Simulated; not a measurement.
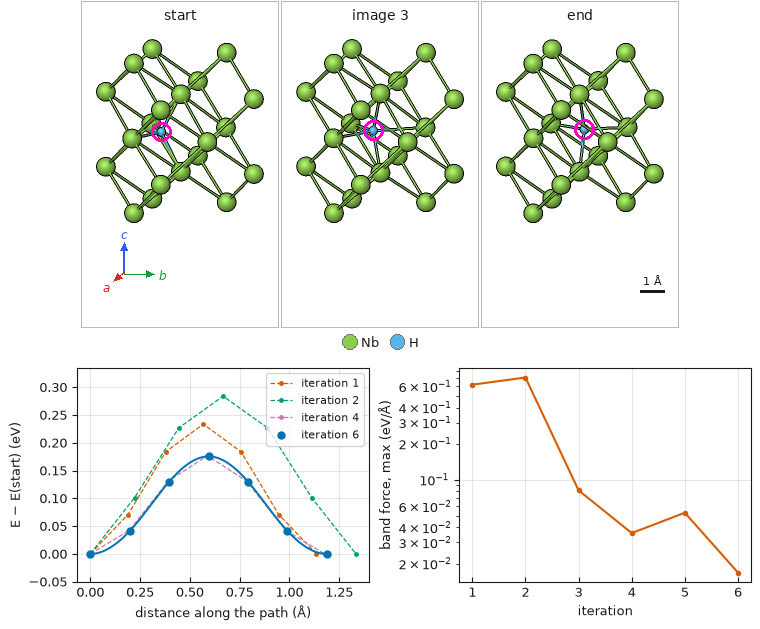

A nudged-elastic-band calculation for a defect cell of composition Nb16H (17 atoms in the cell). Images are numbered from 0 (start) to 6 (end). The plot follows the band through its iterations. The picture is a ball-and-stick view of the atoms within 4.2 Å of the middle of the path, seen slightly off an axis. The moving atom is ringed, with any periodic copies. Bonds to atoms that aren't drawn are left out.

The calculation used DFT PBEsol, scalar-relativistic, plane waves, PAW. Settings: plane-wave cutoff 420 eV; k-point mesh 4 × 4 × 4; Gaussian smearing 0.1 eV; 5 movable images; climbing image.

**How did the profile develop, and is the result final?**

The run is converged, with reservations. The band converged in 6 iterations. The largest component of the band force went from 0.62 to 0.017 eV/Å. The climbing image converged on the top of the path. Its curvatures weren't checked. The first iteration put the highest image at 0.234 eV. The barrier is about 0.176 eV in both directions, with image 3 at the top; the ends have the same energy.

Limits of the set-up: the periodic images lie only 6.5 Å apart, so the values are limited by the cell's size.

Cost: 24 min on 4 threads of Arm Neoverse V1, with other jobs on the host, peak memory 4.4 GiB.
